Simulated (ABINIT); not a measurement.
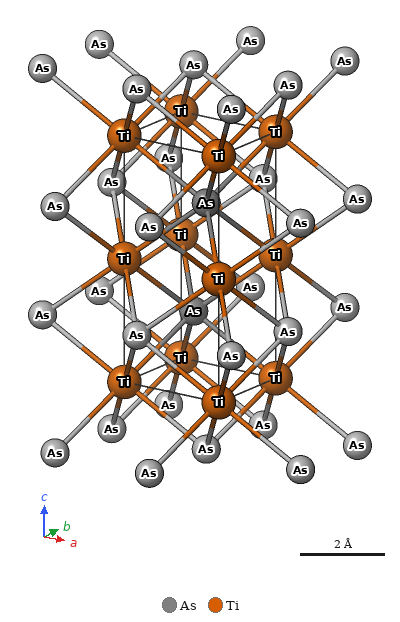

*The structure as given in the input (ball-and-stick view of the cell of the calculation, seen slightly off an axis; neighbours outside the cell are drawn fainter). An atom can appear more than once, as a periodic image.*

Near neighbours in the periodic cell (some may lie outside the picture): As has 6 Ti at 2.60 Å; Ti has 6 As at 2.60 Å.

## Optical-spectrum calculation of TiAs (part 1 of 2)

- system: TiAs (4 atoms in the cell)
- method: Kohn-Sham DFT of a periodic cell, LDA, PseudoDojo NC SR LDA v0.4.1 standard, no spin polarisation (ABINIT 10.8.3)

The structure derives from a Materials Project entry.

## Output
```
.Version 10.8.3 of ABINIT
 DATASET    1 : space group P6_3/m m c (#194); Bravais hP (primitive hexag.)
================================================================================
 Values of the parameters that define the memory need for DATASET  1.
     intxc =       0    ionmov =       0      iscf =       7    lmnmax =       6
     lnmax =       6     mgfft =      72  mpssoang =       3    mqgrid =    3241
     natom =       4  nloc_mem =       1    nspden =       1   nspinor =       1
    nsppol =       1      nsym =      24    n1xccc =    2501    ntypat =       2
    occopt =       3   xclevel =       1
       mpw =        5780          nfft =      115200          nkpt =          30
================================================================================
================================================================================

 DATASET    2 : space group P6_3/m m c (#194); Bravais hP (primitive hexag.)
================================================================================
 Values of the parameters that define the memory need for DATASET  2.
     intxc =       0    ionmov =       0      iscf =      -3    lmnmax =       6
     lnmax =       6     mgfft =      72  mpssoang =       3    mqgrid =    3241
     natom =       4  nloc_mem =       1    nspden =       1   nspinor =       1
    nsppol =       1      nsym =      24    n1xccc =    2501    ntypat =       2
    occopt =       3   xclevel =       1
       mpw =        5780          nfft =      115200          nkpt =          30
================================================================================
================================================================================

 DATASET    3 : space group P6_3/m m c (#194); Bravais hP (primitive hexag.)
================================================================================
 Values of the parameters that define the memory need for DATASET  3.
     intxc =       0    ionmov =       0      iscf =       7    lmnmax =       6
     lnmax =       6     mgfft =      72  mpssoang =       3    mqgrid =    3241
     natom =       4  nloc_mem =       1    nspden =       1   nspinor =       1
    nsppol =       1      nsym =      24    n1xccc =    2501    ntypat =       2
    occopt =       3   xclevel =       1
       mpw =        5780          nfft =      115200          nkpt =          30
================================================================================
================================================================================

--------------------------------------------------------------------------------
------------- Echo of variables that govern the present computation ------------
--------------------------------------------------------------------------------
 -outvars: echo values of preprocessed input variables --------
            acell      1.0000000000E+00  1.0000000000E+00  1.0000000000E+00 Bohr
              amu      7.49215900E+01  4.78800000E+01
             ecut      4.00000000E+01 Hartree
           getden1          0
           getden2          1
           getden3          0
           getwfk1          0
           getwfk2          0
           getwfk3          2
             iscf1          7
             iscf2         -3
             iscf3          7
              ixc           7
           jdtset        1    2    3
         kptrlatt        8    0    0      0    8    0      0    0    6
          kptrlen      5.56363717E+01
            natom           4
            nband1         33
            nband2         39
            nband3         35
           nbdbuf1          0
           nbdbuf2          4
           nbdbuf3          0
           ndtset           3
            ngfft          40      40      72
             nkpt          30
            nstep1         80
            nstep2        120
            nstep3         80
             nsym          24
           ntypat           2
           occopt           3
        optdriver1          0
        optdriver2          0
        optdriver3          8
           prtden1          1
           prtden2          0
           prtden3          1
        prtebands           0
           prteig           0
           prtevk1          0
           prtevk2          0
           prtevk3          1
            prtwf1          0
            prtwf2          1
            prtwf3          1
            rprim      6.9545464664E+00  0.0000000000E+00  0.0000000000E+00
                      -3.4772732332E+00  6.0228139117E+00  0.0000000000E+00
                       0.0000000000E+00  0.0000000000E+00  1.1383080972E+01
           shiftk      0.00000000E+00  0.00000000E+00  5.00000000E-01
          spgroup         194
           tolvrs1     1.00000000E-12
           tolvrs2     0.00000000E+00
           tolvrs3     0.00000000E+00
           tolwfr1     0.00000000E+00
           tolwfr2     1.00000000E-12
           tolwfr3     0.00000000E+00
           tsmear      1.83746611E-03 Hartree
            typat      1  1  2  2
         wfk_task1          0
         wfk_task2          0
         wfk_task3          7
           xangst      5.7860333469E-17  2.1247572436E+00  1.5059167590E+00
                       1.8400937498E+00  1.0623786218E+00  4.5177502769E+00
                       0.0000000000E+00  0.0000000000E+00  0.0000000000E+00
                       0.0000000000E+00  0.0000000000E+00  3.0118335179E+00
            xcart      1.0934018381E-16  4.0152092745E+00  2.8457702429E+00
                       3.4772732332E+00  2.0076046372E+00  8.5373107286E+00
                       0.0000000000E+00  0.0000000000E+00  0.0000000000E+00
                       0.0000000000E+00  0.0000000000E+00  5.6915404857E+00
             xred      3.3333333333E-01  6.6666666667E-01  2.5000000000E-01
                       6.6666666667E-01  3.3333333333E-01  7.5000000000E-01
                       0.0000000000E+00  0.0000000000E+00  0.0000000000E+00
                       0.0000000000E+00  0.0000000000E+00  5.0000000000E-01
            znucl       33.00000   22.00000

================================================================================

 chkinp: Checking input parameters for consistency, jdtset=   1.

 chkinp: Checking input parameters for consistency, jdtset=   2.

 chkinp: Checking input parameters for consistency, jdtset=   3.

================================================================================
== DATASET  1 ==================================================================

--- !DatasetInfo
iteration_state: {dtset: 1, }
dimensions: {natom: 4, nkpt: 30, mband: 33, nsppol: 1, nspinor: 1, nspden: 1, mpw: 5780, }
cutoff_energies: {ecut:  40.0, pawecutdg:  -1.0, }
electrons: {nelect:   5.40000000E+01, charge:   0.00000000E+00, occopt:   3.00000000E+00, tsmear:   1.83746611E-03, }
meta: {optdriver: 0, ionmov: 0, optcell: 0, iscf: 7, paral_kgb: 0, }
...

 Exchange-correlation functional for the present dataset will be:
  LDA: Perdew-Wang 92 LSD fit to Ceperley-Alder data - ixc=7
  J.P.Perdew and Y.Wang, PRB 45, 13244 (1992)

 Real(R)+Recip(G) space primitive vectors, cartesian coordinates (Bohr,Bohr^-1):
 R(1)=  6.9545465  0.0000000  0.0000000  G(1)=  0.1437908  0.0830177  0.0000000
 R(2)= -3.4772732  6.0228139  0.0000000  G(2)=  0.0000000  0.1660353  0.0000000
 R(3)=  0.0000000  0.0000000 11.3830810  G(3)=  0.0000000  0.0000000  0.0878497
 Unit cell volume ucvol=  4.7679104E+02 bohr^3
 Angles (23,13,12)=  9.00000000E+01  9.00000000E+01  1.20000000E+02 degrees

 getcut: wavevector=  0.0000  0.0000  0.0000  ngfft=  40  40  72
         ecut(hartree)=     40.000   => boxcut(ratio)=   2.02021

--- Pseudopotential description ------------------------------------------------
- pspini: atom type   1  psp file is ./As.upf
  33.00000  15.00000  180309                  znucl, zion, pspdat
12 -1012 2 -1 1326                            pspcod,pspxc,lmax,lloc,mmax
     nproj     2     2     2

- pspini: atom type   2  psp file is ./Ti.upf
  22.00000  12.00000  180309                  znucl, zion, pspdat
12 -1012 2 -1 1568                            pspcod,pspxc,lmax,lloc,mmax
     nproj     2     2     2

   4.63255243E+03                                ecore*ucvol(ha*bohr**3)
--------------------------------------------------------------------------------

================================================================================

--- !BeginCycle
iteration_state: {dtset: 1, }
solver: {iscf: 7, nstep: 80, nline: 4, wfoptalg: 0, }
tolerances: {tolvrs: 1.00E-12, }
...

     iter   Etot(hartree)      deltaE(h)  residm     vres2
 ETOT  1  -328.88947741104    -3.289E+02 1.387E+00 2.066E+02
 ETOT  2  -330.61429149791    -1.725E+00 1.316E-01 7.877E+02
 ETOT  3  -330.77731322035    -1.630E-01 2.693E-02 1.271E+01
 ETOT  4  -330.78235951800    -5.046E-03 1.978E-02 3.477E+00
 ETOT  5  -330.78371692840    -1.357E-03 8.558E-03 1.520E-01
 ETOT  6  -330.78398287253    -2.659E-04 1.304E-02 1.043E-02
 ETOT  7  -330.78405754794    -7.468E-05 9.219E-03 3.893E-03
 ETOT  8  -330.78408250380    -2.496E-05 9.366E-03 3.602E-05
 ETOT  9  -330.78409062355    -8.120E-06 9.543E-03 7.971E-05
 ETOT 10  -330.78409346287    -2.839E-06 8.915E-03 1.702E-06
 ETOT 11  -330.78409446306    -1.000E-06 6.885E-03 2.407E-06
 ETOT 12  -330.78409482762    -3.646E-07 4.365E-03 6.138E-08
 ETOT 13  -330.78409496324    -1.356E-07 3.028E-03 1.152E-07
 ETOT 14  -330.78409501536    -5.212E-08 1.616E-03 1.368E-08
 ETOT 15  -330.78409503591    -2.055E-08 1.057E-03 1.816E-08
 ETOT 16  -330.78409504426    -8.350E-09 8.600E-04 6.347E-09
 ETOT 17  -330.78409504772    -3.456E-09 3.992E-04 1.649E-08
 ETOT 18  -330.78409504920    -1.478E-09 6.212E-04 1.048E-08
 ETOT 19  -330.78409504985    -6.517E-10 2.840E-04 8.148E-09
 ETOT 20  -330.78409505011    -2.573E-10 4.349E-04 3.052E-08
 ETOT 21  -330.78409505024    -1.377E-10 1.971E-04 1.348E-08
 ETOT 22  -330.78409505030    -5.605E-11 2.980E-04 5.747E-09
 ETOT 23  -330.78409505034    -4.513E-11 1.741E-04 1.057E-08
 ETOT 24  -330.78409505034     1.364E-12 2.013E-04 1.645E-08
 ETOT 25  -330.78409505034    -1.705E-12 1.574E-04 9.564E-09
 ETOT 26  -330.78409505033     1.478E-11 1.347E-04 4.710E-08
 ETOT 27  -330.78409505035    -2.234E-11 1.399E-04 1.635E-10
 ETOT 28  -330.78409505034     7.503E-12 9.130E-05 2.146E-10
 ETOT 29  -330.78409505035    -2.501E-12 1.226E-04 1.740E-10
 ETOT 30  -330.78409505035     1.251E-12 1.002E-04 1.924E-10
 ETOT 31  -330.78409505035    -1.762E-12 1.062E-04 2.125E-11
 ETOT 32  -330.78409505035    -3.467E-12 1.097E-04 5.915E-11
 ETOT 33  -330.78409505036    -4.377E-12 9.090E-05 2.501E-13

 At SCF step   33       vres2   =  2.50E-13 < tolvrs=  1.00E-12 =>converged.

 Cartesian components of stress tensor (hartree/bohr^3)
  sigma(1 1)=  2.51535452E-04  sigma(3 2)=  0.00000000E+00
  sigma(2 2)=  2.51535452E-04  sigma(3 1)=  0.00000000E+00
  sigma(3 3)=  2.07935762E-04  sigma(2 1)=  0.00000000E+00

--- !ResultsGS
iteration_state: {dtset: 1, }
comment   : Summary of ground state results
lattice_vectors:
- [  6.9545465,   0.0000000,   0.0000000, ]
- [ -3.4772732,   6.0228139,   0.0000000, ]
- [  0.0000000,   0.0000000,  11.3830810, ]
lattice_lengths: [   6.95455,    6.95455,   11.38308, ]
lattice_angles: [ 90.000,  90.000, 120.000, ] # degrees, (23, 13, 12)
lattice_volume:   4.7679104E+02
convergence: {deltae: -4.377E-12, res2:  2.501E-13, residm:  9.090E-05, diffor: null, }
etotal    :  -3.30784095E+02
entropy   :   0.00000000E+00
fermie    :   3.04071150E-01
cartesian_stress_tensor: # hartree/bohr^3
- [  2.51535452E-04,   0.00000000E+00,   0.00000000E+00, ]
- [  0.00000000E+00,   2.51535452E-04,   0.00000000E+00, ]
- [  0.00000000E+00,   0.00000000E+00,   2.07935762E-04, ]
pressure_GPa:  -6.9728E+00
xred      :
- [  3.3333E-01,   6.6667E-01,   2.5000E-01, As]
- [  6.6667E-01,   3.3333E-01,   7.5000E-01, As]
- [  0.0000E+00,   0.0000E+00,   0.0000E+00, Ti]
- [  0.0000E+00,   0.0000E+00,   5.0000E-01, Ti]
cartesian_forces: # hartree/bohr
- [ -2.41986055E-30,  -1.39710714E-30,   1.38602353E-31, ]
- [ -2.41986055E-30,  -1.39710714E-30,  -4.62007844E-32, ]
- [  2.41986055E-30,   1.39710714E-30,  -4.62007844E-32, ]
- [  2.41986055E-30,   1.39710714E-30,  -4.62007844E-32, ]
force_length_stats: {min:   2.79459621E-30, max:   2.79764974E-30, mean:   2.79535959E-30, }
...

 Integrated electronic density in atomic spheres:
 ------------------------------------------------
 Atom  Sphere_radius  Integrated_density
    1        2.00000         12.43503507
    2        2.00000         12.43503507
    3        2.00000          9.53820215
    4        2.00000          9.53820215
================================================================================

 ----iterations are completed or convergence reached----

 Mean square residual over all n,k,spin=   46.615E-08; max=  90.896E-06
 reduced coordinates (array xred) for    4 atoms
       0.333333333333      0.666666666667      0.250000000000
       0.666666666667      0.333333333333      0.750000000000
       0.000000000000      0.000000000000      0.000000000000
       0.000000000000      0.000000000000      0.500000000000
 rms dE/dt=  1.3754E-29; max dE/dt=  3.3658E-29; dE/dt below (all hartree)
    1       0.000000000000      0.000000000000     -0.000000000000
    2       0.000000000000      0.000000000000      0.000000000000
    3       0.000000000000      0.000000000000      0.000000000000
    4       0.000000000000      0.000000000000      0.000000000000
```
